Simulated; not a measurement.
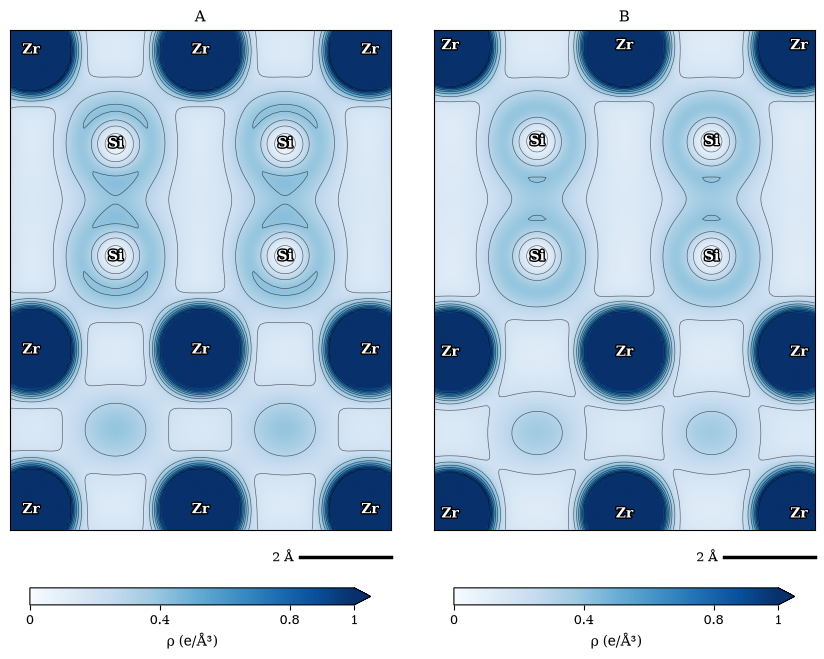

Zr3Si2. The valence pseudo-density of two cells that differ in size and shape, on the (110) plane of each (indices in the axes of the calculation cell), at one length scale and on one colour scale; one has 19.3 and the other 20.6 Å³ an atom.

All numbers below come from an electronic-structure code, DFT PBE, scalar-relativistic, plane waves, PAW.

The density is the valence pseudo-density of a PAW calculation; it isn't the true density close to the nuclei.

**Which panel shows the smaller cell, and what does the compression change?**

Panel A is the smaller cell, by 6 % in volume. From the larger cell to the smaller, Zr–Si goes from 2.86 to 2.79 Å, and the density at its midpoint from 0.24 to 0.26 e/Å³; Si–Si goes from 2.55 to 2.49 Å, and the density at its midpoint from 0.36 to 0.4 e/Å³; the pressure goes from −10 to −3.7 GPa.

Of two timed runs behind this (PBE fixed-volume relaxation; inputs of 10 atoms), the shorter took 2 min of wall time and the longer 2.1 min, on 2 threads of Arm Neoverse V1. The hosts were shared, so the times are rough. The program was a development build.
